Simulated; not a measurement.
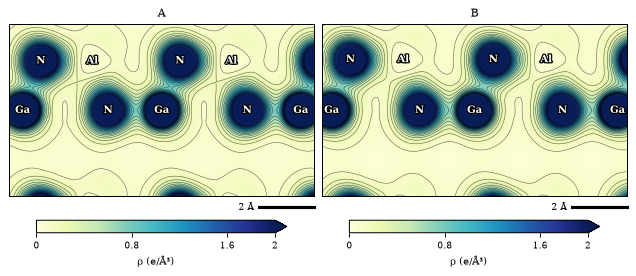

AlGaN₂. The valence electron density of two cells that differ in size, on the (110) plane of each (indices in the axes of the calculation cell), at one length scale and on one colour scale: B has 11.1 Å³ an atom and A 10.3.

Computed with Kohn-Sham DFT of a periodic cell, PBEsol, built-in PAW.

The larger cell:

```
CELL_PARAMETERS angstrom
3.16611 0.00000 0.00000
-1.58306 2.74193 0.00000
0.00000 0.00000 5.13065
ATOMIC_POSITIONS crystal
Ga 0.66667 0.33333 0.49717
Al 0.00000 0.00000 0.99926
N 0.00000 0.00000 0.62816
N 0.66667 0.33333 0.11180
```

The smaller cell: a = 3.081 Å, b = 3.081 Å, c = 4.993 Å, α = 90.00°, β = 90.00°, γ = 120.00°.

Question: What changes from the larger cell to the smaller?

Answer: From the larger cell to the smaller, Ga–N goes from 1.95 to 1.90 Å, and the density at its midpoint from 0.74 to 0.82 e/Å³; Al–N goes from 1.90 to 1.85 Å, and the density at its midpoint from 0.68 to 0.74 e/Å³; the pressure goes from −3.6 to 14 GPa; the Kohn–Sham gap goes from 2.7 eV to 3.3 eV.

Time and hardware: of two timed runs behind this (PBEsol single point; inputs of 4 atoms), the shorter took 3.4 s of wall time and the longer 3.5 s, on one thread of Intel Xeon at 2.3 GHz. The hosts were shared, and the program was a development build.
